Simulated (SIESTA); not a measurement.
## A series of single points on TiAl

System: TiAl (P4/mmm, 2 atoms in the cell).
Method: Kohn-Sham DFT of a periodic cell, PBEsol, PseudoDojo 0.4 standard, converted to PSML, no spin polarisation (SIESTA 5.4.2).

The 7 runs differ only in the geometry, by an even scaling of the cell at fixed fractional positions. The structure derives from an entry of the Crystallography Open Database.

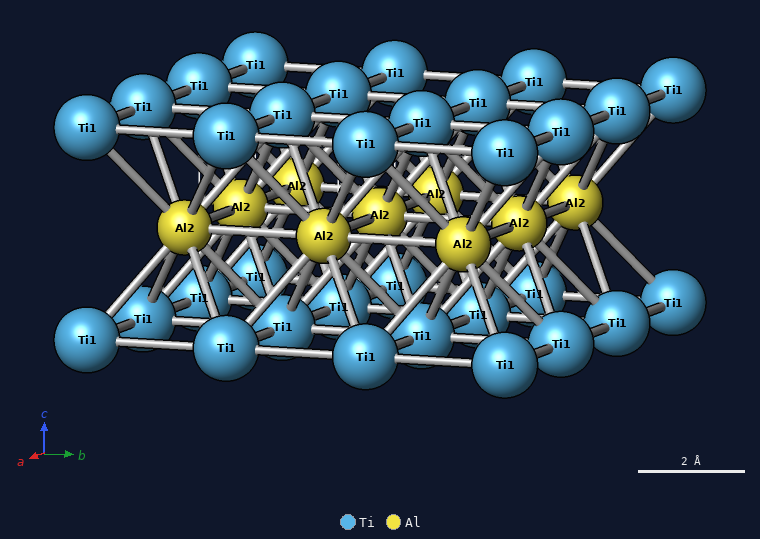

Figure 1. The structure of run 4 (ball-and-stick view of the cell of the calculation, repeated 3 × 3 × 1, seen slightly off an axis; atoms are numbered from 1 in the order of the input). An atom can appear more than once, as a periodic image.

**Input of run 4**
```
SystemName                      TiAl
SystemLabel                     TiAl
NumberOfSpecies                 2
NumberOfAtoms                   2
%block ChemicalSpeciesLabel
  1  22 Ti
  2  13 Al
%endblock ChemicalSpeciesLabel

LatticeConstant                 1.0 Ang
%block LatticeVectors
     2.8373000000     0.0000000000     0.0000000000
     0.0000000000     2.8373000000     0.0000000000
     0.0000000000     0.0000000000     4.0591000000
%endblock LatticeVectors
AtomicCoordinatesFormat         Fractional
%block AtomicCoordinatesAndAtomicSpecies
     0.0000000000     0.0000000000     0.0000000000  1  Ti
     0.5000000000     0.5000000000     0.5000000000  2  Al
%endblock AtomicCoordinatesAndAtomicSpecies

%block kgrid.MonkhorstPack
    9   0   0  0.0
    0   9   0  0.0
    0   0   7  0.0
%endblock kgrid.MonkhorstPack
XC.Functional                   GGA
XC.Authors                      PBEsol
PAO.BasisSize                   DZP
PAO.EnergyShift                 0.003 Ry
Mesh.Cutoff                     800 Ry
OccupationFunction              FD
ElectronicTemperature           0.05 eV
MaxSCFIterations                120
SCF.MustConverge                false
SCF.Mixer.Method                Pulay
SCF.Mixer.Weight                0.25
SCF.Mixer.History               8
SCF.DM.Tolerance                5.0e-05
SCF.H.Tolerance                 1.0e-03 eV
WriteForces                     true
Charge.Mulliken                 end
%block PAO.Basis
  Ti 5
  n=3 0 2
    3.151 0.000
  n=4 0 2
    8.703 0.000
  n=3 1 2
    3.568 0.000
  n=4 1 1
    8.703
  n=3 2 2
    6.267 0.000
%endblock PAO.Basis
```

Command:
```bash
siesta < TiAl.fdf > TiAl.out 2>&1
```

Run 2 differs from it as follows:
```diff
-     2.8373000000     0.0000000000     0.0000000000
-     0.0000000000     2.8373000000     0.0000000000
-     0.0000000000     0.0000000000     4.0591000000
+     2.7989534074     0.0000000000     0.0000000000
+     0.0000000000     2.7989534074     0.0000000000
+     0.0000000000     0.0000000000     4.0042405724
```

**Results, with one run withheld**

| run | volume per atom (Å³) | free energy per atom, from the lowest run given (meV) | pressure (GPa) |
| --- | --- | --- | --- |
| 1 | 15.358 | 5.77 | 4.21 |
| 2 | 15.685 | ? | ? |
| 3 | 16.012 | 0.00 | −1.23 |
| 4 | 16.338 | 4.88 | −3.53 |
| 5 | 16.665 | 14.22 | −5.55 |
| 6 | 16.992 | 27.54 | −7.49 |
| 7 | 17.319 | 44.62 | −9.21 |

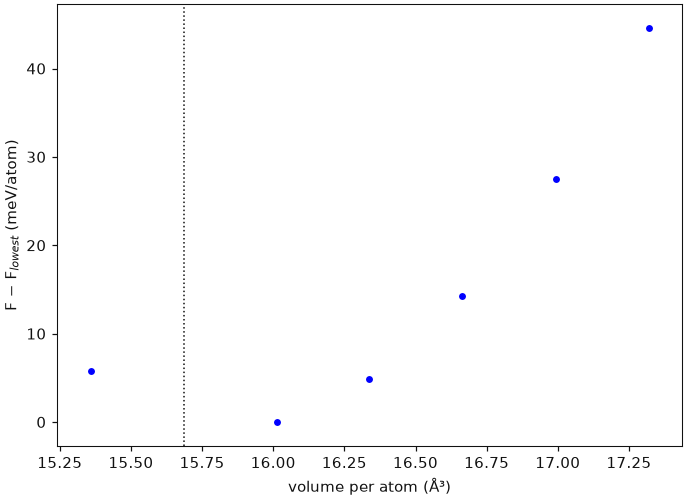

Figure 2. Free energy per atom of the runs given; the dotted line marks run 2.

What should run 2 give?

A cubic polynomial in V^(−2/3) (the Birch–Murnaghan form), fitted to the 6 runs given, misses them by at most 0.04 meV per atom. With x = V^(−2/3) − 0.15476 Å⁻², it reads F = 6.9326 − 4064.9 x + 5.4956e+05 x² + 91220 x³ (meV per atom). At run 2 it gives 0.13 meV per atom, and the run itself gives 0.10. The slope of the fit gives a pressure −dF/dV of 1.36 GPa there, and the run prints 1.40 GPa. The fit has its minimum at 15.854 Å³ per atom, where V d²F/dV² gives 124 GPa. Cell shape and fractional positions are held, so this is the stiffness under even scaling; the relaxed bulk modulus wasn't computed.

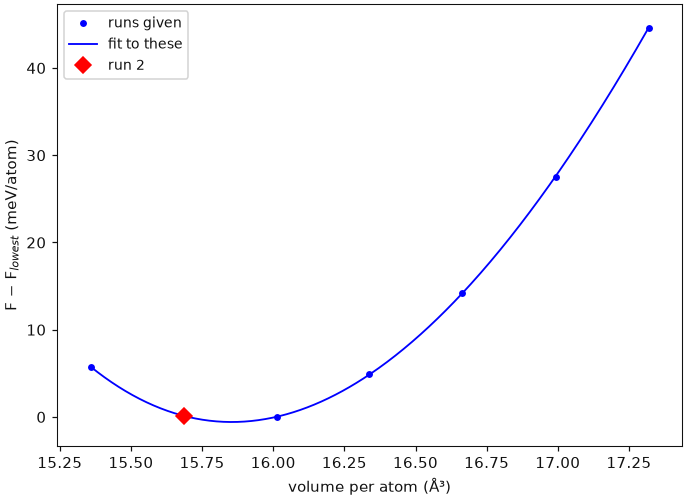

Figure 3. The fit and the withheld run.

**Some lines of the output (run 2)**
```
[...]
outcell: Cell volume (Ang**3)        :     31.3698
stepf: Fermi-Dirac step function
siesta: Etot    =     -1676.650605
siesta: FreeEng =     -1676.665709
        iscf     Eharris(eV)        E_KS(eV)     FreeEng(eV)     dDmax    Ef(eV) dHmax(eV)
siesta: E_KS(eV) =            -1677.3413
siesta: E_KS - E_eggbox =     -1677.3413
siesta: Etot    =     -1677.341329
siesta: FreeEng =     -1677.357907
siesta:         Fermi =      -7.188424
siesta: Cell volume =         31.369782 Ang**3
    Orbital volume contribution        =           3.331141 eV
```

Notes: Points of doubt noted for this run: mulliken charges mean little with such far-reaching orbitals. With a small basis of atomic orbitals these values can differ much from converged plane-wave results.

Cost: 7 timed runs behind this (PBEsol single point; inputs of 2 atoms) took 2 to 2.2 min of wall time each (median 2.1 min), on one thread of Arm Neoverse V1. The hosts were shared with other jobs.
